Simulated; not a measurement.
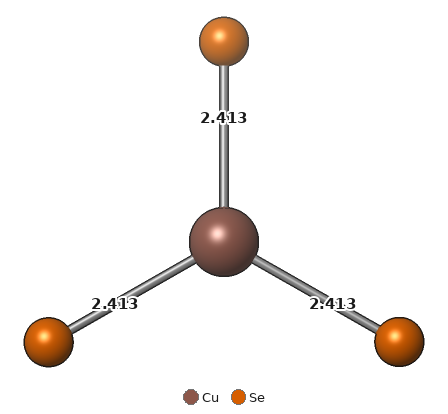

The surroundings of site Cu1 (at 0.333, 0.667, 0.750) in KCuSe (P6_3/mmc), with bond lengths in Å.

The cell is taken from a calculation's input that goes back to an entry of the Crystallography Open Database (an earlier step may have relaxed or displaced it).

```xyz
6
Lattice="4.1800 0.0000 0.0000 -2.0900 3.6200 0.0000 0.0000 0.0000 9.5400" Properties=species:S:1:pos:R:3 pbc="T T T"
K     0.0000    0.0000    0.0000
K     0.0000    0.0000    4.7700
Cu    0.0000    2.4133    7.1550
Cu    2.0900    1.2067    2.3850
Se    0.0000    2.4133    2.3850
Se    2.0900    1.2067    7.1550
```

Bond valence s = exp((R0 − d)/b), R0 fitted to published crystal structures with b = 0.37 Å; R0 in Å: Cu+–Se 1.987.

Q: Calculate the bond-valence sum of Cu1 from the bonds drawn.

A: 3 × 0.316 = 0.95 v.u., against a formal valence of 1: a close match.

Further R0 (Å): K+–Se 2.719.

Q: And over the whole structure?

A:
```csv
site,"x, y, z",formal valence,bond-valence sum,difference
K1,"0.000, 0.000, 0.000",+1,0.97,-0.03
Cu1,"0.333, 0.667, 0.750",+1,0.95,-0.05
Se1,"0.333, 0.667, 0.250",−2,1.92,-0.08
```

These sums include all anions within 5 Å. The global instability index (root mean square of the differences over all atoms) is 0.06 v.u.: little strain. The cell was not relaxed for this table, and a volume that is off by a few per cent shifts all sums together.

Timing: the r2SCAN single point behind this (6 atoms in its input) needed 47 s of wall time on one thread (processor not recorded). The program was a development build.
